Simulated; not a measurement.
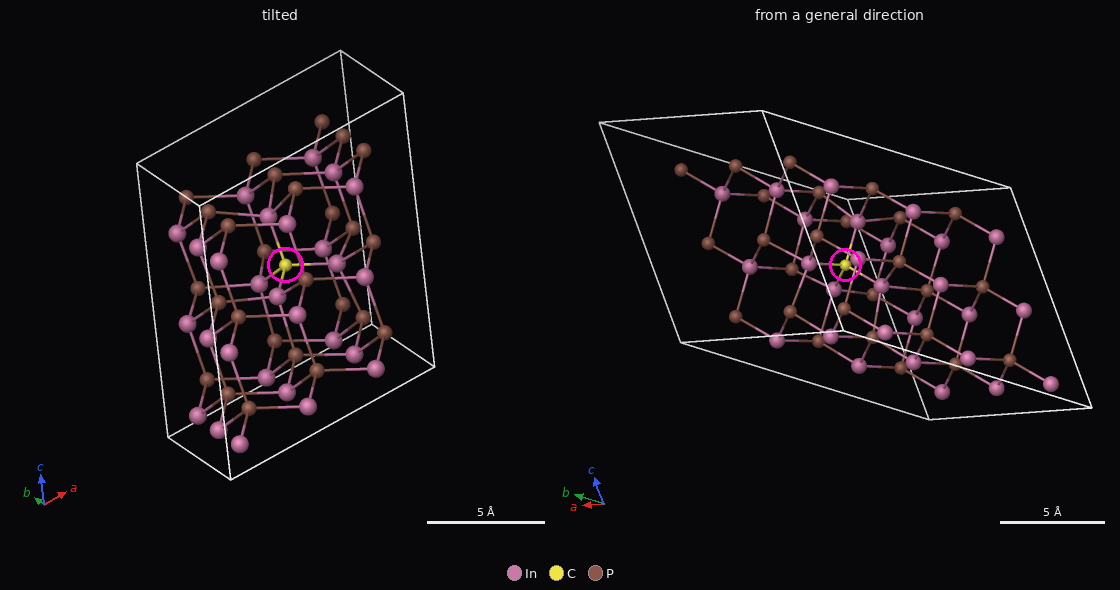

A ball-and-stick rendering, viewed slightly off an axis and from a general direction. The supercell is drawn as a box. The host is InP, in a cell of 54 sites, and the cell carries a charge of -1. A ring marks the defect's site.

What imperfection does the supercell contain?

Carbon on a phosphorus site (a substitutional impurity). It is bonded to four In in a tetrahedral arrangement at about 2.3 Å.

The atoms were relaxed in the host's cell with DFT PBE, scalar-relativistic, plane waves, PAW.

Timing: the PBE relaxation behind this (54 atoms in its input) took 80 s of wall time on 8 threads of Intel Xeon Platinum 8488C (Sapphire Rapids), with a peak memory of 15 GiB. The machine was shared, and the program was a development build.
